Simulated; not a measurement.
# TbMg: what the fields show

```cif
data_structure
_symmetry_space_group_name_H-M 'P 1'
_symmetry_Int_Tables_number 1
_cell_length_a 5.2854
_cell_length_b 5.2854
_cell_length_c 3.7374
_cell_angle_alpha 90.000
_cell_angle_beta 90.000
_cell_angle_gamma 90.000
_cell_volume 104.41
loop_
_atom_site_label
_atom_site_type_symbol
_atom_site_fract_x
_atom_site_fract_y
_atom_site_fract_z
_atom_site_occupancy
Tb1 Tb 0.00000 0.50000 0.50000 1
Tb2 Tb 0.50000 0.00000 0.50000 1
Mg1 Mg 0.00000 0.00000 0.00000 1
Mg2 Mg 0.50000 0.50000 0.00000 1
```

Space group Pm-3m (the run itself found P4/mmm); computed pressure about 2 GPa in this cell; not the lowest SCF solution found, which lies 12 meV/atom lower; Hubbard U of 7.78 eV on Tb f only; site moments Tb: +6.3 μB and −6.3 μB in one cell of 4 atoms (antiferromagnetic in this solution, which needn't be the ground state, with some nearest magnetic neighbours parallel and some opposed); spin-polarised.

These are results of an electronic-structure code, DFT, PAW plane waves, PBE+U, not measurements.

Core electrons are frozen (PAW), and the valence fields are smoothed inside the atomic spheres.

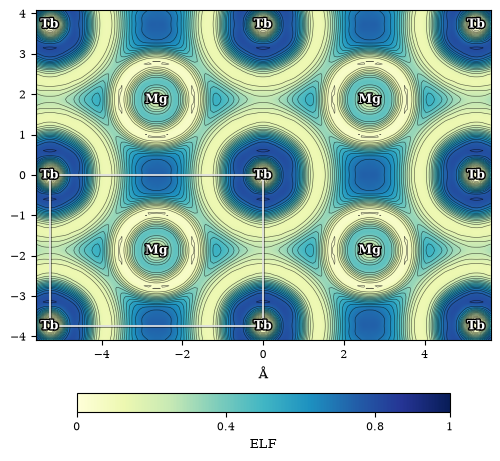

Figure 1. Electron localisation function on the (100) plane of the calculation cell with its axes reversed.

> Read the bonding off the picture.

- Atoms in the plane: Tb and Mg.
- Tb–Mg (3.24 Å): the ELF is about 0.20 at the midpoint; no localised pair shows between them.
- The features right at Tb lie inside the PAW spheres, where the map follows smoothed inner orbitals and isn't to be read closely.

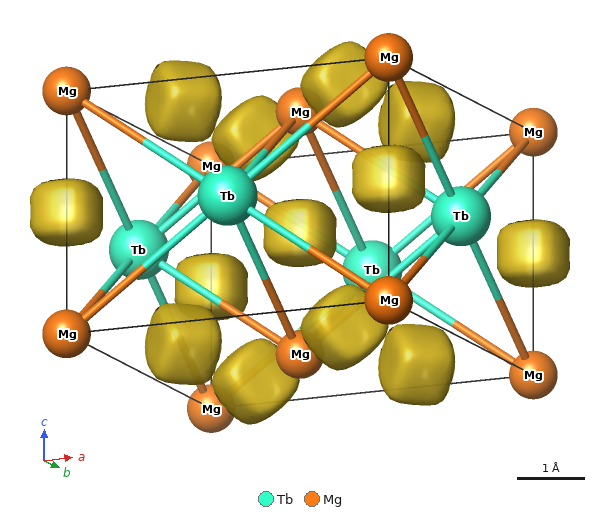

Figure 2. Isosurface of the ELF at 0.65 (yellow), seen at an oblique angle. Core shells are left out. Sticks mark near contacts.

> What do the ELF domains correspond to?

The surface consists of six pockets between the atoms, centred on no nucleus (multi-centre or interstitial), counted in one cell of 4 atoms. Any copies at cell faces, edges or corners count once.

> Which way does charge flow, and how much by Bader's partition?

Electrons move from Tb towards Mg. Bader charges: Tb +0.30 and Mg −0.30 e.

Run time: the run behind this (4 atoms in its input) took 24 s on one thread (processor not recorded). The program was a development build.
